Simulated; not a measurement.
**Energy of Ni along a strain of the cell**

System: Ni (I4/mmm, 1 atom in the cell).
Method: DFT PBE, scalar-relativistic, plane waves, PAW, spin-polarised.

The 5 runs differ only in the geometry, by a strain of the cell at fixed fractional positions. Against run 3, the strain is εxx = −0.54 η, εyy = −0.54 η and εzz = η. The structure derives from an entry of the Crystallography Open Database.

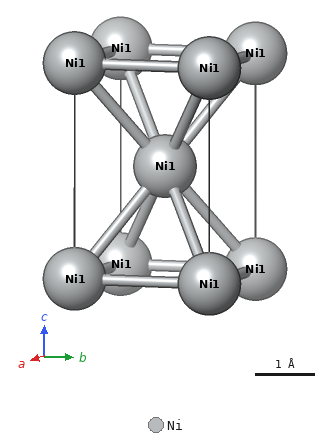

Figure 1. The structure of run 3 (ball-and-stick view of the cell 2 times as large as that of the calculation, set on its symmetry axes, seen slightly off an axis; atoms are numbered from 1 in the order of the input).

## Input of run 3
```yaml
crystal:
  lattice:
    - [0.0, 1.7150706492, 1.8469991607]
    - [1.7150706492, 0.0, 1.8469991607]
    - [1.7150706492, 1.7150706492, 0.0]
  atoms:
    - { symbol: Ni, position: [0.0, 0.0, 0.0], spin: 0.75 }
basis:
  ecutwfc: 520.0
kpoints:
  mp_grid: { grid: [22, 22, 22] }
hamiltonian:
  xc: pbe
scf:
  occupations: { method: gaussian, width: 0.15 }
output:
  forces: true
  stress: true
  eigenvalues: true
  populations: true
magnetization:
  spin_polarized: true
```

Command:
```bash
dft run input.yaml --threads 1 --pin off --max-ram 2048MiB --backend cpu --events-out ev --progress --plain --runs-dir out
```

Lattice vectors (Å) and fractional positions of run 3:
```
   0.000000    1.715071    1.846999
   1.715071    0.000000    1.846999
   1.715071    1.715071    0.000000
Ni  0.000000  0.000000  0.000000
```

Run 2 differs from it as follows:
```diff
-    - [0.0, 1.7150706492, 1.8469991607]
-    - [1.7150706492, 0.0, 1.8469991607]
-    - [1.7150706492, 1.7150706492, 0.0]
+    - [0.0, 1.8030229902, 1.6710944787]
+    - [1.8030229902, 0.0, 1.6710944787]
+    - [1.8030229902, 1.8030229902, 0.0]
```

## Results, with one run withheld

```csv
run,strain parameter η (%),"free energy per atom, from the lowest run given (meV)",pressure (GPa)
1,−19.0476,66.16,5.39
2,−9.5238,?,?
3,0.0000,0.00,0.98
4,4.7619,56.47,3.57
5,9.5238,156.39,8.10
```

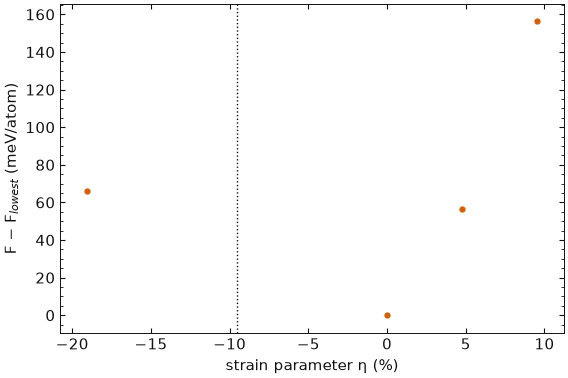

Figure 2. Free energy per atom of the runs given; the dotted line marks run 2.

Fit the runs given and predict run 2.

A quadratic polynomial in the coordinate, fitted to the 4 runs given, misses them by at most 3.79 meV per atom. With x = η + 1.1905, it reads F = −13.039 + 8.1247 x + 0.70385 x² (meV per atom). At run 2 it gives −31.87 meV per atom, and the run itself gives −3.47. The fit has its minimum at η = −6.9621 %.

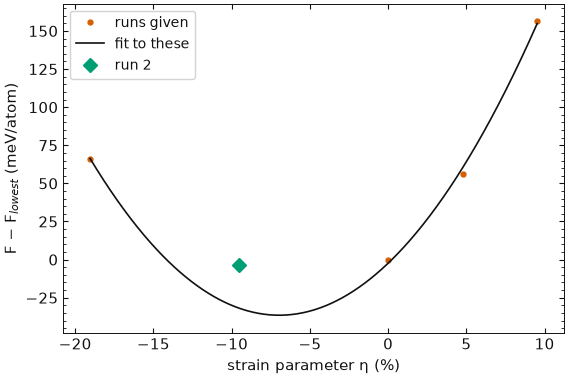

Figure 3. The fit and the withheld run.

## Output, shortened to warnings, some set-up lines, iterations and results (run 2)
```
Basis set: ecut = 520 eV, 307 PW (Γ), exchange–correlation on 40×40×40 points (8 copies of the dense FFT grid, shifted against one another)
Symmetry: 16 space group operations
k-points: 834 of 10648
Initial density: superposition of atomic densities (chi_scale 0.1, normalization cell)
[...]
SCF iter   1: F=—  HF=-5838.993267 eV  |F-HF|=—  |Δ(HF+E_count)|=         —  Δρ=8.62e-2 (↑1.71e-2 ↓8.62e-2)  dr2=6.78e-1  dr2_m=1.27e-1  M=0.827 μB ∫|m|=0.885 μB  β_m=0.30  …
SCF iter   2: F=—  HF=-5838.847722 eV  |F-HF|=—  |Δ(HF+E_count)|=   1.46e-1  Δρ=4.89e-2 (↑4.89e-2 ↓2.86e-2)  dr2=2.94e-1  dr2_m=1.46e-2  M=0.731 μB ∫|m|=0.793 μB  β_m=0.25  …
SCF iter   3: F=—  HF=-5839.052750 eV  |F-HF|=—  |Δ(HF+E_count)|=   2.05e-1  Δρ=2.30e-2 (↑2.30e-2 ↓1.02e-2)  dr2=2.76e-2  dr2_m=1.35e-2  M=0.736 μB ∫|m|=0.802 μB  β_m=0.59  …
SCF iter   4: F=—  HF=-5839.633419 eV  |F-HF|=—  |Δ(HF+E_count)|=   5.81e-1  Δρ=2.35e-2 (↑1.32e-2 ↓2.35e-2)  dr2=8.27e-2  dr2_m=3.74e-3  M=0.665 μB ∫|m|=0.746 μB  β_m=0.59  …
SCF iter   5: F=—  HF=-5839.715776 eV  |F-HF|=—  |Δ(HF+E_count)|=   8.24e-2  Δρ=7.84e-3 (↑2.64e-3 ↓7.84e-3)  dr2=6.38e-3  dr2_m=8.23e-4  M=0.642 μB ∫|m|=0.729 μB  β_m=0.79  …
SCF iter   6: F=—  HF=-5839.717889 eV  |F-HF|=—  |Δ(HF+E_count)|=   2.11e-3  Δρ=3.76e-3 (↑1.37e-3 ↓3.76e-3)  dr2=1.60e-3  dr2_m=1.73e-4  M=0.640 μB ∫|m|=0.728 μB  β_m=0.90  …
SCF iter   7: F=—  HF=-5839.718768 eV  |F-HF|=—  |Δ(HF+E_count)|=   8.79e-4  Δρ=3.19e-4 (↑8.14e-5 ↓3.19e-4)  dr2=9.26e-6  dr2_m=1.56e-6  M=0.636 μB ∫|m|=0.725 μB  β_m=0.84  …
SCF iter   8: F=—  HF=-5839.718769 eV  |F-HF|=—  |Δ(HF+E_count)|=   1.31e-6  Δρ=4.40e-5 (↑9.69e-6 ↓4.40e-5)  dr2=1.64e-7  dr2_m=4.01e-8  M=0.636 μB ∫|m|=0.725 μB  β_m=0.86  …
SCF iter   9: F=—  HF=-5839.718769 eV  |F-HF|=—  |Δ(HF+E_count)|=   5.09e-9  Δρ=4.78e-6 (↑1.62e-6 ↓4.78e-6)  dr2=3.83e-10  dr2_m=8.87e-10  M=0.636 μB ∫|m|=0.725 μB  β_m=0.93  …
SCF iter  10: F=-5839.718769 eV  HF=-5839.718769 eV  |F-HF|=2.79e-10  |Δ(HF+E_count)|=   1.36e-9  Δρ=1.96e-6 (↑7.85e-7 ↓1.96e-6)  dr2=4.83e-10  dr2_m=5.19e-11  M=0.636 μB …
SCF 1 converged in 10 iterations: F = -5839.718769 eV  dr2 = 4.83e-10
the search or the solves at the SCF's close seem to have found levels that the self-consistency loop had missed (the run counts 1). By its estimate they hold under 1e-12 electrons; where the run keeps them, the occupations were computed again with them
SCF converged after 10 iterations
Magnetization: 0.6364 μB (9.3182 up, 8.6818 down)
Absolute magnetization: 0.7256 μB (∫|ρ↑−ρ↓|, with the PAW one-centre terms)
Spin contamination: 0.0070 ħ² per cell (⟨S²⟩ above its minimum at these occupations)
Per-site moments (μB) at R_I (Å): [(0.6754222675965366, 1.014066349427614)]
Free energy (F): -5839.718769 eV
Harris-Foulkes:  -5839.718769 eV  (|F-HF|=2.79e-10)
Internal energy: -5839.699174 eV  (E = F + TS)
E sigma→0 (E₀):  -5839.708972 eV
Entropy (-TS):   -0.019595 eV (-19.595 meV/atom)
Fermi energy:    18.204119 eV
--- Per-component energies (eV) ---
  E_band       = -283.762688
  E_kinetic    = 282.116943
  E_local      = -3435.725747  (includes V_loc(G=0)·N_el)
  E_nonlocal   = 636.171046
  E_hartree    = 1434.504977
  E_xc         = -84.797176
  E_vxc        = -109.346315  (∫ρ·V_xc dr)
  E_paw        = -1630.109308  (= ΣΔE_a)
  E_vpaw       = -525.990464  (= ΣTr[D̂ρ^β])
  E_aug_tail   = 0.000220  (compensation charges beyond the density's cutoff)
  E_ewald      = -3041.860130
  E_smearing   = -0.019595  (= −TS)
  E_closure    = -0.000000  (closes the sum)
  Σ components = -5839.718769   (vs F -5839.718769, Δ=0.00e0)
--- Forces (eV/Å), atoms counted from 1 ---
  atom   1  Ni     0.00000000     0.00000000    -0.00000000
  max |Σ_I F_I| component: 8.63e-32 eV/Å
--- Stress (GPa, compression-positive) ---
       -1.506069       0.000000      -0.000000
        0.000000      -1.506069      -0.000000
       -0.000000      -0.000000       5.638700
  P = ⅓ Tr σ = 0.8755 GPa (8.755 kbar)
--- Löwdin populations: 1 site ---
  site symbol       q [e]    m [muB]
     0     Ni     17.7788     0.6663
  spilling = 0.012290 (of n_electrons = 18.000000)
```

Time and hardware: 5 timed runs behind this (PBE single point) took 17 to 19 s of wall time each (median 17 s), on one thread of Intel Xeon 6975P-C (Granite Rapids). The hosts were shared, and the program was a development build.
